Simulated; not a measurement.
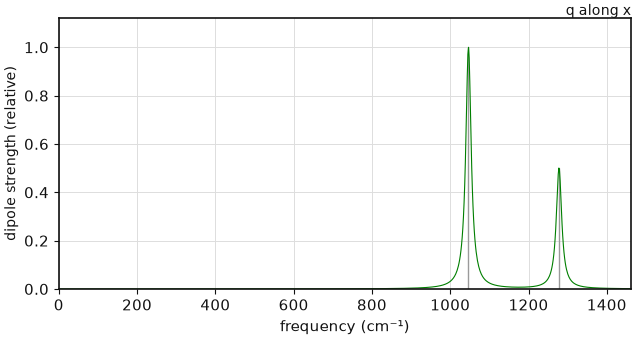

The figure shows the polar optical modes, transverse and longitudinal, approaching the zone centre along x. Lines are broadened by Lorentzians of 17 cm⁻¹ full width; the spectrum is scaled to its strongest line.

Calculation: optical phonons of an insulator on the approach to the zone centre along x, y and z with the field of polar modes, imaginary frequencies are negative; plane waves with PAW datasets. Level: PBEsol, no spin polarisation.

> For which of these solids was it computed?
A. BN, F-43m (No. 216), 5.9 Å³/atom
B. Li₂O, Fm-3m (No. 225), 8.0 Å³/atom
C. BaO, Fm-3m (No. 225), 20.7 Å³/atom

A, BN: strongest line at 1046.6, highest clear line at 1277.9 cm⁻¹. The others give: BaO, strongest line at 77.1, highest clear line at 394.4 cm⁻¹; Li₂O, strongest line at 443.6, highest clear line at 705.9 cm⁻¹.

Timing: 3 timed runs behind this (PBEsol phonon) took 9.7 s to 1.7 min of wall time each, on one thread of Arm Neoverse V1 or Intel Xeon Platinum 8259CL (Skylake/Cascade Lake). The hosts were shared, so the times are rough. The program was a development build.
